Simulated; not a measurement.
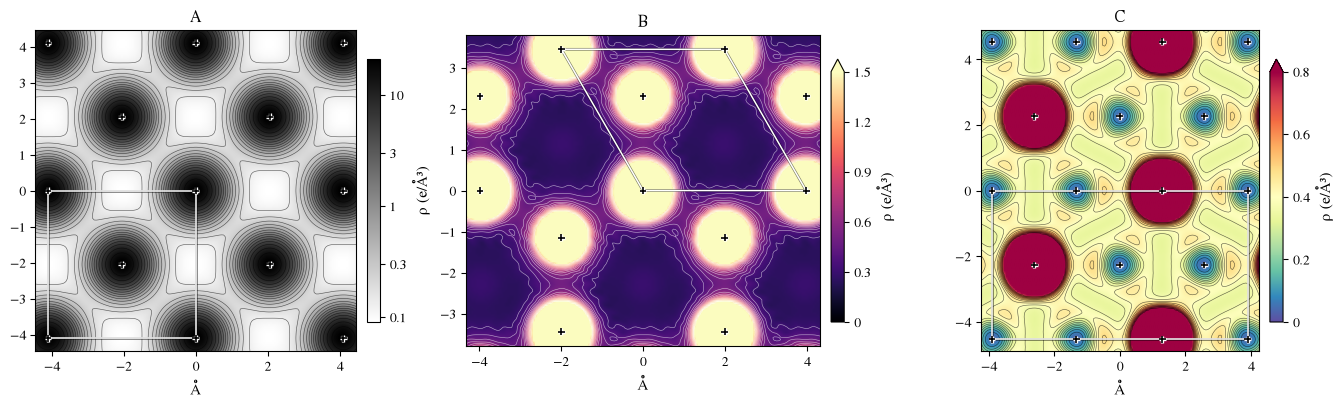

The valence electron density of 3 systems, each on a plane through atoms (crosses mark nuclei in the plane).

Computed with an electronic-structure code, DFT r2SCAN, scalar-relativistic, plane waves, PAW.

System 1: Si2W, the (11̄0) plane of the conventional cell. Space group I4/mmm.

System 2: Ag, the (100) plane of the conventional cell. Space group Fm-3m; computed without spin polarisation.

System 3: Ni2Ge, the (001) plane of the conventional cell. Space group P6₃/mmc; a cell that goes back to a database of computed crystals (as listed there, or changed since), not necessarily the ambient phase; computed without spin polarisation.

```
CELL_PARAMETERS angstrom
3.97814 0.00000 0.00000
-1.98907 3.44517 0.00000
0.00000 0.00000 5.03738
ATOMIC_POSITIONS crystal
Ni 0.66667 0.33333 0.25000
Ni 0.33333 0.66667 0.75000
Ni 0.00000 0.00000 0.00000
Ni 0.00000 0.00000 0.50000
Ge 0.66667 0.33333 0.75000
Ge 0.33333 0.66667 0.25000
```

Q: Which map belongs to which system?

A: Panel A is system 2, Ag: the plane holds Ag. Ag–Ag (2.90 Å): ρ at the midpoint is about 0.2 e/Å³. Panel B is system 3, Ni2Ge: the plane holds Ni and Ge. Ni–Ge (2.30 Å): ρ at the midpoint is about 0.51 e/Å³. Panel C is system 1, Si2W: the plane holds Si and W. Si–W (2.61 Å): the density is about 0.43 e/Å³ at the midpoint.

Time and hardware: 3 timed runs behind this (r2SCAN cell relaxation) took 28 s to 5.1 min of wall time each, on one thread of various Arm Neoverse and Intel Xeon processors. Launch command: `dft run input.yaml --threads 1 --pin off --max-ram 2560MiB --backend cpu --events-out ev --progress --plain --runs-dir out`. The hosts were shared, and the program was a development build.
